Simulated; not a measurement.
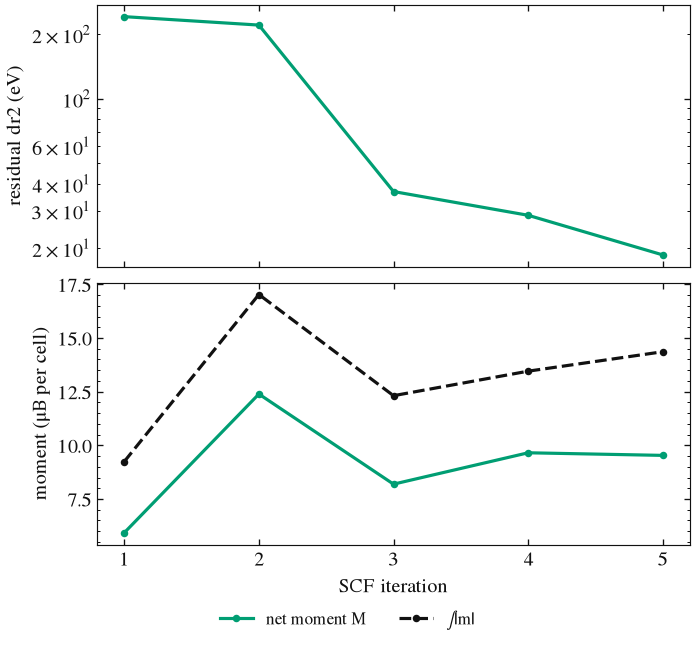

Plot: SCF iterations of a calculation: density residual dr2, magnetic moments. The run: TiCo (interface cell, 36 atoms in the cell), by DFT PBE, scalar-relativistic, plane waves, PAW; cutoff 420 eV, 8×8×2 k-mesh, Gaussian smearing of 0.1 eV, collinear spins. dr2 is the charge part; the magnetisation has a residual of its own.

It did not finish: the time limit cut it off after 5 iterations. The residual is still falling at the last step (down to 19). The residual starts near 240 and ends near 19 eV. The net moment doesn't settle. Over the last points it still swings between 8.2 and 9.7 μB per cell.

Cost: the PBE cell relaxation behind this was stopped at its time limit after 33 min of wall time on 4 threads of AMD EPYC 7571. Shared host; development build.
